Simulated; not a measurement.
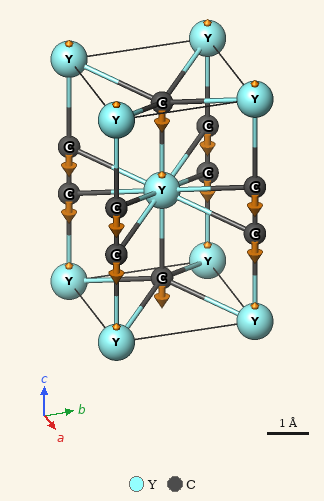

Lattice vibrations of solid YC2 at 1.02 times its rest volume, at the zone centre. The optical levels lie at 325 (×2), 387, 440 (×2), 1639 cm⁻¹. One mode is drawn. The orange arrows give the relative displacements of the atoms. A ball-and-stick model of the conventional cell (2 times the calculation's cell), seen from a free direction. Lengths and directions refer to the drawn axes.

Level of theory: DFT PBEsol, scalar-relativistic, plane waves, PAW. Set-up: plane-wave cutoff 420 eV; k-point mesh 16 × 16 × 16; occupations fermi dirac; smearing width 0.15 eV; no spin polarisation.

The frequencies depend somewhat on the k-mesh and the smearing.

**Which of these frequencies is the drawn mode's?**

The level at 387 cm⁻¹. This is the A₂u mode, optical level 2 of 4, counted from below, infrared-active by symmetry. The C sublattice moves against the Y sublattice, along c; the kinetic energy is shared as C 79 %, Y 21 %. In this calculation the crystal has no gap, so free carriers would screen its infrared response.

The PBEsol phonon run behind this needed 2.6 min of wall time on one thread of Arm Neoverse V2, with a peak memory of 1.3 GiB. Command: `dft run input.yaml --threads 1 --pin off --max-ram 3072MiB --backend cpu --events-out ev --progress --plain --runs-dir out`. The host was shared, and the program was a development build.
